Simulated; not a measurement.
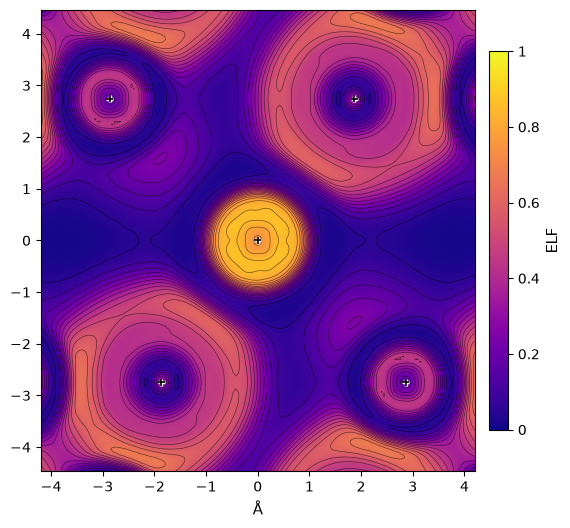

The ELF on a plane through atoms (crosses mark nuclei in the plane).

These are results of DFT, PBEsol, plane waves, PAW, not measurements.

Candidates:
A. CaMg2Bi2, a = 4.75 Å, b = 4.75 Å, c = 7.70 Å, α = 90.00°, β = 90.00°, γ = 120.00°. Space group P-3m1; a structure from a database of computed crystals, not necessarily the ambient phase; started from the database structure prototype, which need not be the ambient phase.
B. SiS2, a = 3.28 Å, b = 3.28 Å, c = 5.89 Å, α = 90.00°, β = 90.00°, γ = 120.00°. Space group P-3m1; started from the 1T (CdI2) bulk prototype, which need not be the ambient phase.

Q: Which candidate gave the map?

A: Candidate A: CaMg2Bi2 on the (110) plane of the conventional cell, which holds Ca, Mg and Bi. Ca–Bi (3.32 Å): the ELF peaks at about 0.60 in the valence shell of Bi, 1.5 Å from its nucleus, and drops to about 0.10 between the two atoms (no localised pair shows between them).

Of two timed runs behind this (PBEsol single point; inputs of 3 to 5 atoms), the shorter took 0.79 s of wall time and the longer 3 s, on 4 threads of Arm Neoverse N1. The hosts were shared with other jobs. The program was a development build.
